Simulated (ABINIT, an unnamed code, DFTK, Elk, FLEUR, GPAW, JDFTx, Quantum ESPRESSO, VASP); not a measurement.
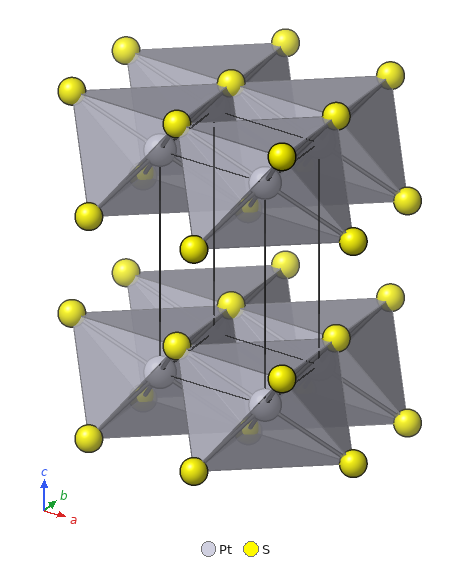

PtS2, cadmium iodide (CdI₂, 1T) type, space group P-3m1 (No. 164), a = 3.543 Å, b = 3.543 Å, c = 5.039 Å, α = 90.00°, β = 90.00°, γ = 120.00°. Structure drawing (polyhedral), viewed slightly off an axis. The lines enclose the conventional unit cell; boundary atoms appear with their images. Some atoms of the next cells are drawn as well. The cell is a structure as deposited in the Crystallography Open Database.

One fixed geometry in nine programs or potential sets. Alike in all runs: functional PBE; k mesh 9 × 9 × 5 on the run's cell of 3 atoms; occupations fermi-dirac, width 0.05 eV; no spin polarisation; no spin-orbit coupling. A dash marks a pressure that wasn't computed or isn't reliable.

| program | gap (eV) | pressure (GPa) |
| --- | --- | --- |
| GPAW (PAW data 1.2.1) | 0.99 | 11.7 |
| FLEUR (all-electron) | 1.02 | - |
| DFTK (PseudoDojo 0.4.1 standard) | 1.01 | 11.4 |
| unnamed code (unnamed-code PAW soft_1) | 1.02 | 11.6 |
| VASP (PBE potentials, release 64 Pt, S) | 1.03 | 11.1 |
| Elk (all-electron) | 1.02 | - |
| ABINIT (JTH PAW PBE v2.0) | 0.98 | 12.3 |
| Quantum ESPRESSO (SSSP 1.3 efficiency) | ? | ? |
| JDFTx (PseudoDojo 0.5 standard) | 1.01 | 11.4 |

What does Quantum ESPRESSO (SSSP 1.3 efficiency) give?

Answer. A gap of 1.02 eV and a pressure of 11.4 GPa. The other rows span 0.98 to 1.03 eV and 11.1 to 12.3 GPa.

Gaps are the least found on the k-mesh; a mesh with odd divisions misses some points on the zone boundary, so where the band edges lie there the true gap is smaller. Plane-wave pressures hold the error of each finite cutoff.

Notes on single rows: FLEUR (all-electron): core charge leaks out of the spheres, which shifts energies; JDFTx (PseudoDojo 0.5 standard): the empty levels aren't tightly converged.

Caveat: spin-orbit coupling is left out, which shifts the gaps of compounds of heavy elements.

Run times:

|  | GPAW | FLEUR | DFTK | unnamed code | VASP | Elk | ABINIT | Quantum ESPRESSO | JDFTx |
| --- | --- | --- | --- | --- | --- | --- | --- | --- | --- |
| wall time | - | - | - | 3 s | - | - | - | - | - |
| run on | 1 thread | 1 thread | 1 thread | 1 thread | 1 core | 4 threads | 1 thread | 1 thread | 1 thread |
| processor | Arm Neoverse V2 | Arm Neoverse V1 | AMD EPYC 7R43 (Zen 3) | Intel Xeon at 2.3 GHz | Intel Xeon Platinum 8559C (Emerald Rapids) | Arm Neoverse V2 | Arm Neoverse V1 | Arm Neoverse V1 | Arm Neoverse V1 |
| launch command | `OMP_NUM_THREADS=1 python run.py` | `inpgen -f crystal.txt -profile fastHighL; fleur_MPI` | `julia --threads=1 run.jl` | `dft run input.yaml --threads 1 --pin off --max-ram 3584MiB --backend cpu --events-out ev --progress --plain --runs-dir out` | `mpirun -np 1 vasp_std > vasp.out` | `OMP_NUM_THREADS=4 elk` | `abinit run.abi > log 2>&1` | several commands | `jdftx -c 1 -i PtS2.in -o PtS2.out` |

Each time is that of a single run on a host shared with other jobs, which can slow it. A run may also have computed things that aren't shown. The unnamed code was a development build. Quantum ESPRESSO was version 7.5.
